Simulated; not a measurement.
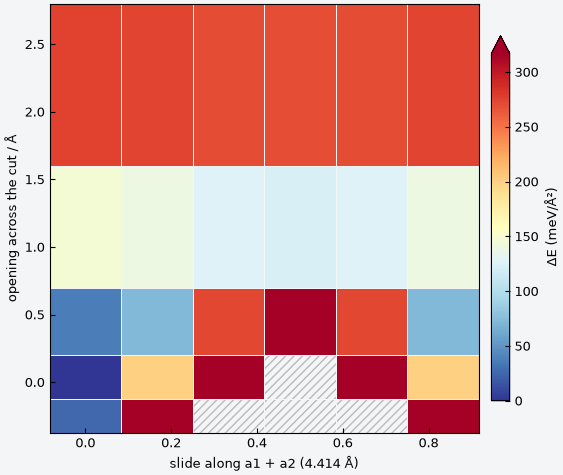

Energy landscape of Pt (Im-3m, No. 229; 6 atoms in the cell). Rigid slide and opening across a plane, one cut a cell; the plane is (0 0 1) of the conventional cell. Coordinates scanned: (1) slide along a1 + a2 (4.414 Å); (2) opening across the cut. Nothing is relaxed (rigid halves). The grid has 6 × 5 points; 17 points were computed and 9 follow by symmetry. At 4 points there is no value (left out of the scan, as a rule where atoms come close). Points are written as (first, second). All energies are given in meV/Å² relative to the lowest grid point. Level of theory: DFT PBEsol, scalar-relativistic, plane waves, PAW. Settings: cutoff 420 eV, k-mesh 14×14×5 in the order of the run's cell vectors, gaussian smearing 0.15 eV, no spin polarisation.

In the figure: one coloured cell a grid point, one colour for all values above the top of the scale, hatched blanks where no value was computed. 

> Summarise what can be read from the map.

The lowest grid point is at (0.000, 0.00 Å). Some other grid points that lie below all their computed neighbours, which need not make them true minima: (0.500, 1.00 Å) (122 meV/Å² higher). The highest grid point, (0.333, 0.00 Å), lies 1380 meV/Å² above the lowest.

The input of one point:

```yaml
crystal:
  lattice:
    - [-3.1208845721, 0.0, 0.0]
    - [0.0, -3.1208845721, 0.0]
    - [0.0, 0.0, 9.3626537164]
  atoms:
    - { symbol: Pt, position: [0.5, 0.5, 0.1666666667] }
    - { symbol: Pt, position: [0.0, 0.0, 0.0] }
    - { symbol: Pt, position: [0.5, 0.5, 0.5] }
    - { symbol: Pt, position: [0.0, 0.0, 0.3333333333] }
    - { symbol: Pt, position: [0.5, 0.5, 0.8333333333] }
    - { symbol: Pt, position: [0.0, 0.0, 0.6666666667] }
basis:
  ecutwfc: 420
kpoints:
  mp_grid: { grid: [14, 14, 5] }
hamiltonian:
  xc: pbesol
  pseudopotentials: { kind: paw, paw: { folder: soft_1 } }
scf:
  occupations: { method: gaussian, width: 0.15 }
output:
  forces: true
  stress: true
  eigenvalues: true
  write_density: true
  write_potential: true
  elf: true
  volumetric_format: npy
```

Each point was launched as `dft run input.yaml --threads 2 --pin off --max-ram 4096MiB --backend cpu --events-out ev --progress --plain --runs-dir out`. Time for the 17 points that were run: 22 min on 2 threads of Arm Neoverse N1, on a shared host.
